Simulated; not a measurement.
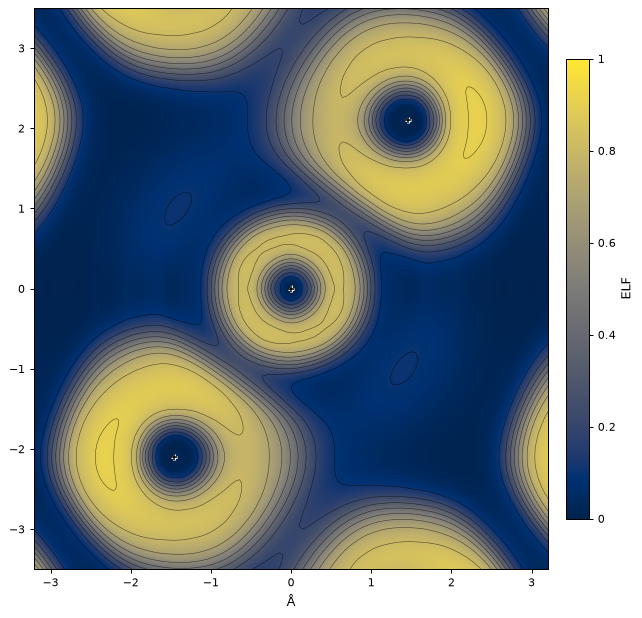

The ELF on a plane through atoms (crosses mark nuclei in the plane).

Computed with an electronic-structure code, DFT PBE+D3(BJ), scalar-relativistic, plane waves, PAW.

Candidates:
A. Li, a = 3.29 Å, b = 3.29 Å, c = 3.29 Å, α = 90.00°, β = 90.00°, γ = 90.00°. Space group Im-3m; changed on purpose from its base cell (volume × 0.97); computed without spin polarisation.
B. InSe (slab), a = 4.03 Å, b = 4.03 Å, c = 36.72 Å, α = 90.00°, β = 90.00°, γ = 120.00°. 
C. ZrS$_{2}$, a = 3.64 Å, b = 3.64 Å, c = 5.72 Å, α = 90.00°, β = 90.00°, γ = 120.00°. Space group P-3m1; a cell that goes back to a database of computed crystals (as listed there, or changed since), not necessarily the ambient phase.

Which system is this?

Answer. Candidate C: ZrS$_{2}$ on the (110) plane of the conventional cell, which holds Zr and S. Zr–S (2.56 Å): the ELF peaks at about 0.85 in the valence shell of S, 0.8 Å from its nucleus, and is about 0.40 at the midpoint.

Timing: 3 timed runs behind this took 2.6 to 86 s of wall time each, on 1 to 2 threads of various AMD EPYC and Intel Xeon processors. The hosts were shared, and the program was a development build.
